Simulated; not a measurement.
System: zincblende CdS, space group F-43m, 2 atoms in the primitive cell. The cell is scaled uniformly. Level of theory: PBE, built-in PAW set, no spin polarisation, no spin-orbit coupling, 9×9×9 k mesh, 420 eV cutoff, Fermi-Dirac smearing of 0.03 eV.

At a = 5.820 Å the lowest conduction level lies 1.16 eV (Γ) above the valence top at Γ.

### How does this level move from a = 5.702 Å to a = 5.934 Å?

Γ falls by 0.26 eV. A straight line against ln V has a slope of −2.1 eV at Γ.

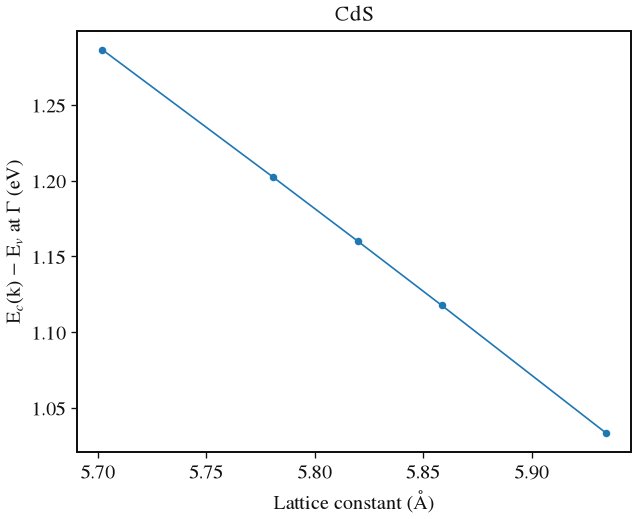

Lowest conduction level at Γ, counted from the valence-band top at Γ.

```
       cell  Γ (eV)  pressure (GPa)
a = 5.702 Å    1.29             8.1
a = 5.781 Å    1.20             4.7
a = 5.820 Å    1.16             3.3
a = 5.859 Å    1.12             2.0
a = 5.934 Å    1.03            −0.2
```

LDA, GGA and most meta-GGA functionals understate gaps. The usual form of CdS is wurtzite, though both occur.

Time and hardware: 5 timed runs behind this (inputs of 2 atoms) took 3.2 to 19 s of wall time each (median 4 s), on one thread of Arm Neoverse V2. The hosts were shared with other jobs. The program was a development build.
